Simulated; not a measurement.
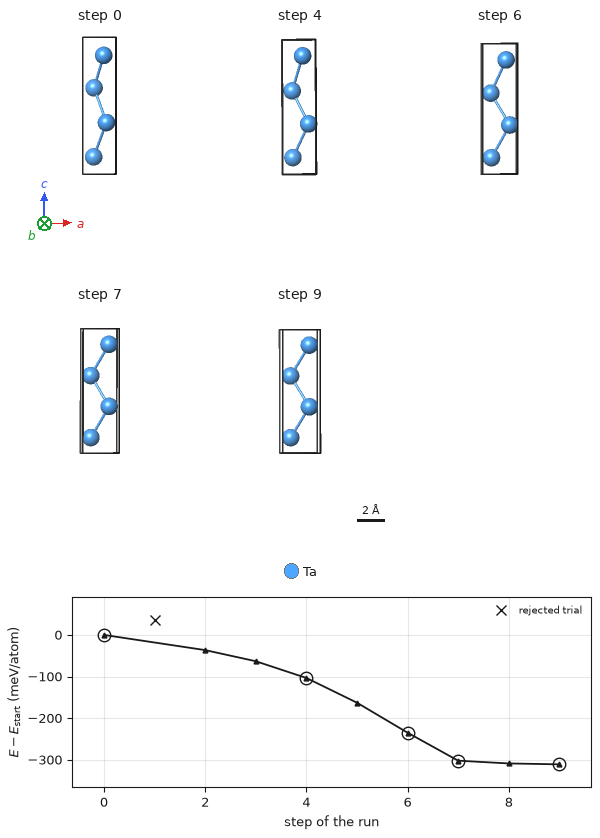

Frames of a relaxation of solid Ta (set up in P1), marked on the history of the run. A ball-and-stick model of the cell of the calculation, seen along the b axis.

Case: all atoms moved at random, sigma 0.1 Å for each component, cell strained at random, sigma 0.01; relaxed back.

All numbers below come from DFT PBEsol, scalar-relativistic, plane waves, PAW. Set-up: plane-wave cutoff 420 eV; k-point mesh 12 × 12 × 4; occupations gaussian; smearing width 0.15 eV; no spin polarisation; cell and atoms relaxed; force threshold 0.01 eV/Å; at most 80 steps.

**Describe the path.**

The run was cut off at its time limit before the program reported convergence, but its last step already meets the force threshold: the largest component is 0.0042 eV/Å against 0.01 eV/Å. The pressure is within 0.05 GPa of its target. The energy falls by 311 meV per atom in 8 accepted moves (9 points after the start). The largest force component goes from 1.3 to 0.0042 eV/Å. Pressure: −0.67 GPa at the start and −0.05 GPa at the end. The line search rejected the trial step at point 1 of the run, counted from 0. The atom that moves furthest relative to the cell is a Ta atom (0.44 Å roughly along [2 3 0]). The drawn cell changes as follows: a 2.883 → 3.278 Å (+13.7 %), b unchanged at 2.836 Å, c 10.315 → 9.300 Å (−9.8 %), α 90.4° → 90.0°, β 89.6° → 90.0°, γ 120.1° → 125.3°; the volume changes by −3.3 %. Among the contacts that change: Ta–Ta 4.236 → 3.281 Å, Ta–Ta 4.102 → 3.280 Å, Ta–Ta 4.080 → 3.279 Å, Ta–Ta 2.883 → 3.278 Å. New near contacts form: Ta–Ta (4.08 → 3.28 Å). Within 0.06 Å the space group is P1 at the start and Im-3m at the end; at a tighter tolerance it can be lower. Cost: 12 min on 1 thread of Arm Neoverse V2, with other jobs on the host, peak memory 0.73 GiB. From step 0 to 4: a Ta atom moves most (0.33 Å), volume −0.8 %, energy −103 meV per atom. From step 4 to 6: a Ta atom moves most (0.25 Å), volume −1.1 %, energy −131 meV per atom. From step 6 to 7: a Ta atom moves most (0.20 Å), volume −1.7 %, energy −67.3 meV per atom. From step 7 to 9: a Ta atom moves most (0.02 Å), volume +0.2 %, energy −8.8 meV per atom.
